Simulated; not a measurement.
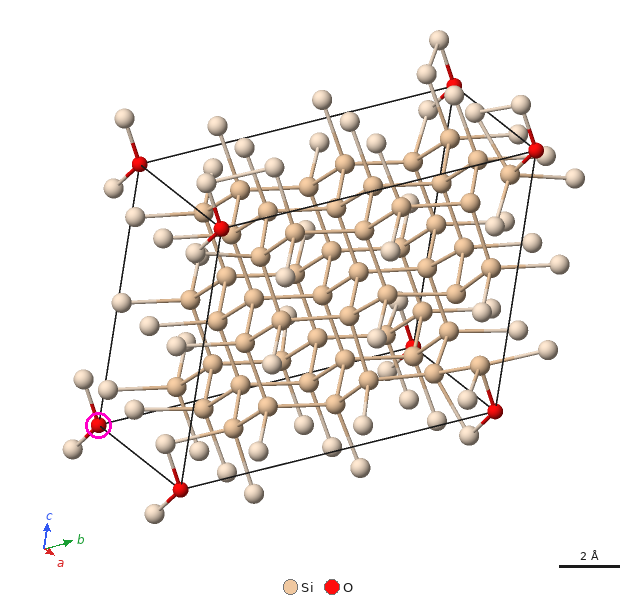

Crystal structure, ball-and-stick style, seen slightly off an axis. The simulation cell is drawn as a box. Atoms outside the box are added where they are bonded to one inside, in fainter colours.

The composition is Si₅₄O.

Describe the connectivity.

Answer. The bonds build a three-dimensional framework.

Identify the circled atom and its coordination.

Answer. It is the only oxygen atom in the cell, bonded to two Si in a bent arrangement at about 1.8 Å.

The cell started as a structure listed in the Materials Project, repeated into a supercell with a point defect put in. Later steps of the study changed the cell or its atoms. The program was used for an electronic-structure calculation on it.

Time and hardware: the PBE path search behind this (55 atoms in its input) took 5 min (wall time) on 8 threads of AMD EPYC 9R45 (Zen 5), with a peak memory of 13 GiB. The host was shared, and the program was a development build.
